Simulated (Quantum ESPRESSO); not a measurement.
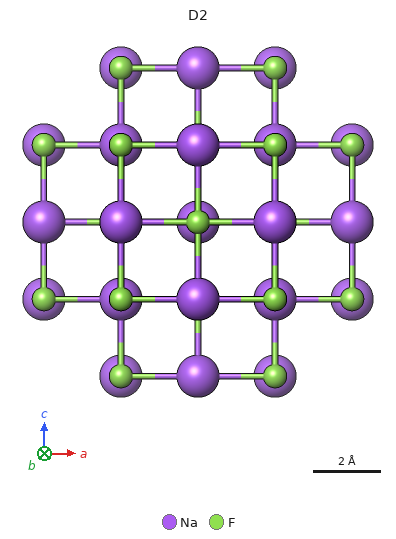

Crystalline NaF (set up in Fm-3m), relaxed (cell and atoms) with several dispersion corrections. The picture shows the result with D2. Style: ball-and-stick. Shown: the conventional cell (4 times the calculation's cell), along the b axis. Lengths and directions refer to the drawn axes.

Computed with Quantum ESPRESSO 7.5: PBE, PseudoDojo 0.4.1 SR PBE standard. Set-up: plane-wave cutoff 1197 eV; k-point mesh 10 × 10 × 10; occupations fermi-dirac; smearing width 0.05 eV; no spin polarisation.

```json
{"dispersion correction": "D2", "volume (Å³/atom)": "12.563", "a (Å)": "4.649"}
{"dispersion correction": "D3(BJ)", "volume (Å³/atom)": "12.465", "a (Å)": "4.637"}
{"dispersion correction": "D3", "volume (Å³/atom)": "?", "a (Å)": "?"}
{"dispersion correction": "none", "volume (Å³/atom)": "12.974", "a (Å)": "4.700"}
{"dispersion correction": "D3M(BJ)", "volume (Å³/atom)": "11.165", "a (Å)": "4.470"}
```

**Fill in the missing row.**

With D3 the volume falls between D3(BJ) (12.465) and D2 (12.563). The calculation gives 12.556 Å³/atom (a = 4.649 Å). In order of volume: D3M(BJ) < D3(BJ) < D3 < D2 < none; the spread is 16.2 %.

Each member starts from this one structure; whether another phase lies lower wasn't checked.

Cost: 5 timed runs behind this (inputs of 2 atoms) took 70 s to 1.7 min of wall time each (median 84 s), on one thread of Arm Neoverse V2. For example: PBE+D3(BJ) cell relaxation, 70 s; PBE+D2 cell relaxation, 78 s; PBE+D3 cell relaxation, 84 s; PBE cell relaxation, 84 s. Launch command: `OMP_NUM_THREADS=1 pw.x -in pw.in > pw.out`. This isn't a like-for-like benchmark. The hosts were shared, so the times are rough.
